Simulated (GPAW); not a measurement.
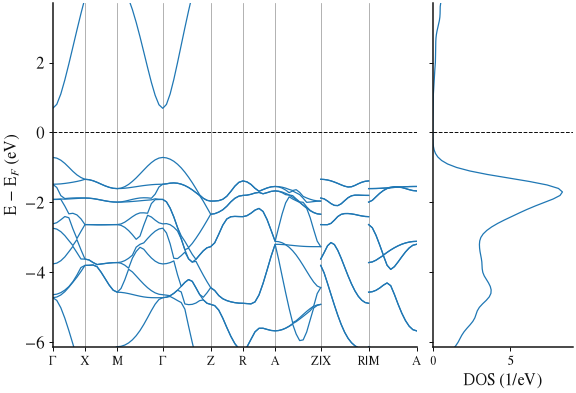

Write a caption that states what the plot shows.

Band structure and density of states of rutile-type SnO2, space group P4_2/mnm (No. 136), 6 atoms in the cell, the cell as VASP's run set it (a = 4.738 Å, c = 3.187 Å (tetragonal axes)). Level of theory: RPBE, the program's PAW data sets (release 1.2.1) made for this functional, no spin polarisation, no spin-orbit coupling, 6×6×8 k mesh, 800 eV cutoff; code GPAW 26.7.0. Energies are counted from the Fermi level. The DOS curve is built from the levels of the k mesh with Gaussians 0.55 eV wide, which also blur the band edges; ripples of that width can come from the mesh.

A semiconductor. The gap along this path is 1.40 eV and direct: both edges lie at Γ. The top valence level at Γ is a single band, not degenerate (spin aside). Within the window shown, the tallest peak of the filled states lies 1.0 eV under the valence-band top, at about 8.4 states per eV and cell.

LDA, GGA and most meta-GGA functionals understate gaps. The cell is at 14 GPa in this functional.

Timing: the RPBE band structure behind this (6 atoms in its input) took 4.4 min on one thread of AMD EPYC 7R43 (Zen 3). The host was shared with other jobs, which can slow a run.
